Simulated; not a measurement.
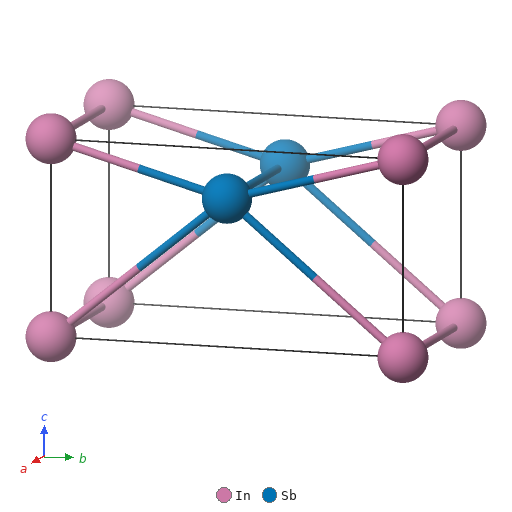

System: InSb, space group Pmm2 (No. 25). The picture shows the conventional cell.

Structure:
```cif
data_structure
_symmetry_space_group_name_H-M 'P 1'
_symmetry_Int_Tables_number 1
_cell_length_a 2.9190
_cell_length_b 5.6180
_cell_length_c 3.0660
_cell_angle_alpha 90.000
_cell_angle_beta 90.000
_cell_angle_gamma 90.000
_cell_volume 50.28
loop_
_atom_site_label
_atom_site_type_symbol
_atom_site_fract_x
_atom_site_fract_y
_atom_site_fract_z
_atom_site_occupancy
In1 In 0.00000 0.00000 0.00000 1
Sb1 Sb 0.00000 0.50000 0.75000 1
```

Calculation: periodic Kohn-Sham DFT of a crystal at fixed atoms, scaled to the stated factor times the given cell; pressure positive in compression, energy less spherical unpolarised free atoms. Level: PBE.

```
           setting              value
            method  all-electron LAPW
        relativity             scalar
            k mesh            14×7×13
       occupations        Fermi–Dirac
    smearing width            0.08 eV
basis error target       1 (meV/atom)
           nucleus           Gaussian
```

V(given) is 25.14 Å³/atom.

Predict the energy less free atoms and pressure against V/V(given). The V/V(given) takes the values 0.941, 0.970, 1.000, 1.030, 1.060.

The energy less free atoms falls from −3.0335 eV/atom at V/V(given) 0.941 to −3.2242 eV/atom at 1.060. The pressure falls from 16.0 GPa at V/V(given) 0.941 to 5.4 GPa at 1.060.

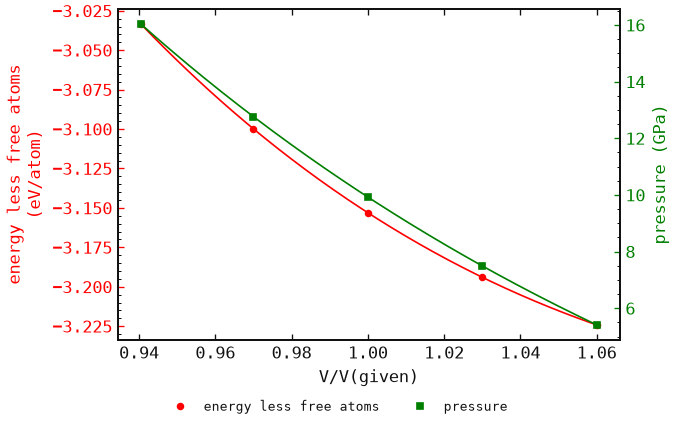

Caveats: no spin-orbit coupling on heavy atoms; the volumes run don't bracket the minimum of the energy, so any equilibrium value is extrapolated; the atomic fractions, and in a volume scan the shape, are frozen while scaling, which makes layered, chain and framework solids too stiff.

Cost: 5 timed runs behind this (inputs of 2 atoms) needed 1.8 to 2.2 min of wall time each (median 1.9 min), on one thread (processor not recorded). The program was a development build.
